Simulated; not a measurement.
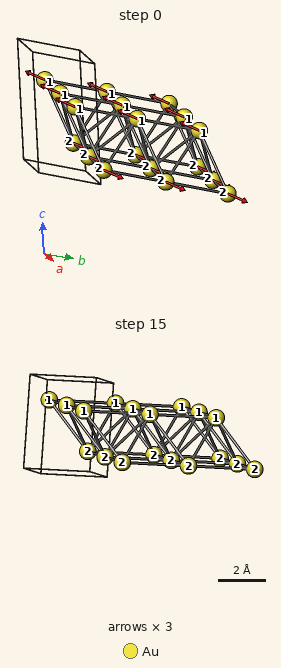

The structure of crystalline Au (set up in P-1) before (top) and after (bottom) a relaxation, at one scale. The red arrows give the displacements (the part carried along by the change of the cell is left out), magnified 3 times.

A ball-and-stick model of the cell of the calculation, repeated 3 × 3 × 1 with one cell outlined, seen slightly off an axis.

Theory: DFT r2SCAN, scalar-relativistic, plane waves, PAW. (plane-wave cutoff 500 eV; k-point mesh 16 × 16 × 8; occupations gaussian; smearing width 0.1 eV; no spin polarisation; cell and atoms relaxed; force threshold 0.005 eV/Å; at most 80 steps)

Q: Summarise the run.

A: Over 11 accepted moves (15 points after the start) the energy falls by 119 meV per atom. Largest force component: 0.034 eV/Å at the start, under 0.0001 eV/Å at the end. Pressure: −4.13 GPa at the start and −0.02 GPa at the end. The line search rejected the trial steps at points 1, 9 of the run, counted from 0. The SCF was repeated twice at an unchanged geometry on a basis and grid sized afresh for the cell, which shifted the energy by 1.0 meV per atom at most. The largest moves relative to the cell, 0.35 Å, are those of Au1 and Au2. Au1 goes along [−3 −3 1]. The volume changes by −10.3 %, with a 2.815 → 2.943 Å (+4.5 %), b 2.820 → 2.943 Å (+4.3 %), c 5.191 → 4.052 Å (−21.9 %), α 103.1° → 90.0°, β 102.7° → 90.0°, γ 90.3° → 90.0°. Near-neighbour distances that change, for instance: Au1–Au2 4.443 → 2.904 Å, Au1–Au2 (another image) 3.719 → 2.904 Å, Au1–Au2 (another image) 3.670 → 2.904 Å, Au1–Au2 (another image) 2.736 → 2.904 Å. Within 0.06 Å the space group is C2/m at the start and I4/mmm at the end; at a tighter tolerance it can be lower. Cost: 12 min on 1 thread of Intel(R) Xeon(R) 6975P-C (Granite Rapids), with other jobs on the host, peak memory 1.2 GiB.
